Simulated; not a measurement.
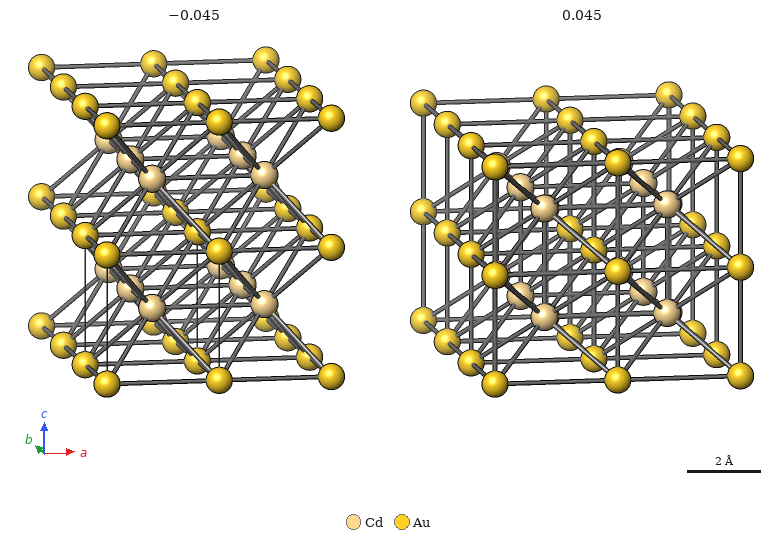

Crystalline CdAu (set up in Pm-3m), under biaxial strain in the a–b plane (c relaxed, atoms fixed by symmetry), with energies (extrapolated to zero smearing) counted from the relaxed crystal, which is the row at zero. The picture shows the first and the last member. Style: ball-and-stick. Shown: the cell of the calculation, repeated 2 × 3 × 2 with one cell outlined, slightly off an axis.

Computed with an electronic-structure code: DFT PBEsol, scalar-relativistic, plane waves, PAW. (plane-wave cutoff 420 eV; k-point mesh 16 × 16 × 16; occupations gaussian; smearing width 0.1 eV; no spin polarisation; force threshold 0.008 eV/Å)

| strain | energy (meV/atom) | a (Å) | c (Å) |
| --- | --- | --- | --- |
| −0.045 | −0.65 | 3.168 | 3.636 |
| −0.03 | 0.21 | 3.218 | 3.531 |
| −0.015 | ? | ? | ? |
| 0.0 | 0.00 | 3.317 | 3.317 |
| 0.015 | −0.12 | 3.367 | 3.219 |
| 0.03 | 0.15 | 3.417 | 3.138 |
| 0.045 | 1.72 | 3.467 | 3.057 |

Fill in the missing row.

A parabola through three neighbouring rows (−0.045, −0.03, 0.0) gives, with Lagrange weights, (−0.3333)(−0.65) + (1.0000)(0.21) + (0.3333)(0.00) = 0.43 meV/atom. The calculation gives −0.16 meV/atom (a = 3.268 Å, c = 3.412 Å). The estimate is 0.59 meV/atom too high. The miss is large: three rows don't fix the curve here, or the series isn't smooth. Some rows lie up to 0.65 meV/atom below the unstrained cell, which smearing and mesh noise or a second, shallow minimum can cause. From the first member to the last: Cd–Cd 3.636 → 3.057 Å, Au–Au 3.636 → 3.057 Å, Cd–Cd 3.168 → 3.467 Å.

The whole series:

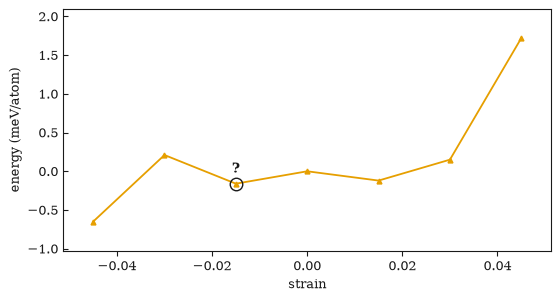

Each member starts from this one structure; whether another phase lies lower wasn't checked.

Wall times with 2 atoms in the input, where recorded: PBEsol single point, 6.2 s; PBEsol cell relaxation (6 runs), 88 s to 2.1 min each. They ran on one thread of Arm Neoverse V1. Launch command: `dft run input.yaml --threads 1 --pin off --max-ram 2560MiB --backend cpu --events-out ev --progress --plain --runs-dir out`. Each time covers all that its run computed. The hosts were shared, and the program was a development build.
